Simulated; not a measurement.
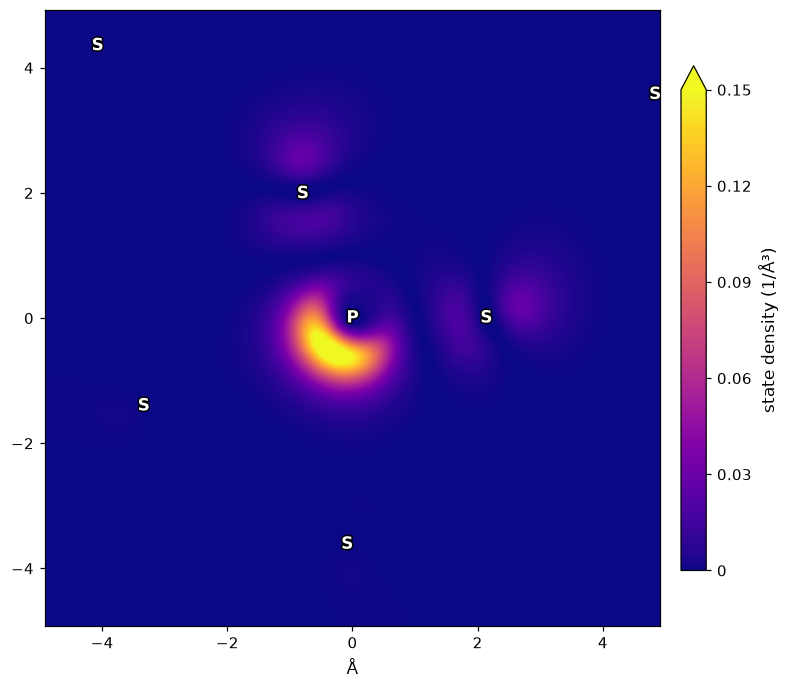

Figure. P on a silicon site in SiS2 (48-site supercell, relaxed). Density of the Kohn–Sham states between −0.33 and −0.16 eV from the Fermi level (set midway between the highest filled and lowest empty level), scaled to one electron: a map on a plane through the defect site (centre) and two of its neighbours; periodic copies of the defect may show near the edges.

Host space group I-42d; k mesh 2×2×2, Gaussian smearing of 0.05 eV; spin-polarised. The defect started at one place with small seeded moments; other sites and spin states weren't tried.

The calculation used DFT PBE, scalar-relativistic, plane waves, PAW.

The plotted fields are those of the smooth pseudo-waves, so they aren't physical inside the PAW spheres.

> Is this a localised defect state, and where does it sit?

The state is localised: about 85 % of it stands above the even share that like atoms far from the site hold, and about 80 % lies on the five atoms within 2.3 Å of the site, out of 48. The largest shares are on two S atoms 2.3 Å from the site (50 % together), the P atom at the site (20 %) and two S atoms 2.1 Å from the site (10 % together). Shares are sums over atomic cells sized by the Bader volumes. Projected on a minimal set of atomic orbitals, a measure other than the cells, its character is S 3p (65 %), P 3s (20 %) and P 3p (10 %). The window holds 1 spin-orbital, filled, all of one spin. The perfect supercell's gap on this k mesh is 3.1 eV (semilocal functionals narrow gaps, and a coarse mesh can miss the band edges).

Run times: 75 s (state densities), 10 s (perfect supercell) and 4.1 min (neutral defect), on 4 threads of Arm Neoverse V1 (shared host).
